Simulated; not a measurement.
The calculation's input:

```
crystal:
  lattice:
    - [3.8417188846, 0.0, 0.0]
    - [-1.9208594423, 3.3270261483, 0.0]
    - [0.0, 0.0, 6.33293273]
  atoms:
    - { symbol: Ga, position: [0.3333333333, 0.6666666667, 5.449e-05] }
    - { symbol: Ga, position: [0.6666666667, 0.3333333333, 0.50005449] }
    - { symbol: P, position: [0.3333333333, 0.6666666667, 0.37394551] }
    - { symbol: P, position: [0.6666666667, 0.3333333333, 0.87394551] }
hamiltonian:
  xc: lc_wpbe
  pseudopotentials: { kind: paw }
kpoints:
  mp_grid: { grid: [4, 4, 2] }
scf:
  occupations: { method: fermi_dirac, width: 0.05 }
output:
  forces: true
  stress: true
  write_density: true
  write_potential: true
  elf: true
  volumetric_format: npy
relax:
  f_tol: 0.01
  max_steps: 40
  cell: { stress_tol: 0.05 }
```

Run with:

```sh
dft run input.yaml --threads 2 --pin off --max-ram 5632MiB --backend cpu --events-out ev --progress --plain --runs-dir out
```

Below, planes, directions and counts refer to the conventional cell (a = 3.80 Å, b = 3.80 Å, c = 6.24 Å, α = 90.00°, β = 90.00°, γ = 120.00°).

The fields are those of the relaxed geometry.

Space group P6₃mc; a structure from a database of computed crystals, not necessarily the ambient phase.

Computed with Kohn-Sham DFT of a periodic cell, LC-wPBE, built-in PAW.

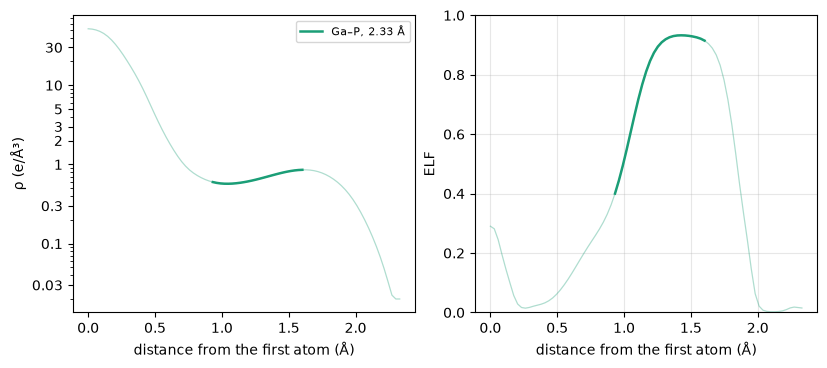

GaP. Valence electron density and ELF along straight lines between neighbouring atoms. Thin, pale parts lie inside the atomic spheres.

In a PAW calculation such maps are meaningful between the atoms, not at the nuclei.

### What kind of bonding do the profiles show?

Ga–P (2.33 Å): ρ at the midpoint is about 0.6 e/Å³; the ELF peaks at about 0.95 between the atoms, as expected for a covalent bond.

The LC-wPBE cell relaxation behind this (4 atoms in its input) took 93 s of wall time on 2 threads of Arm Neoverse V1, with a peak memory of 0.9 GiB. The host was shared, and the program was a development build.
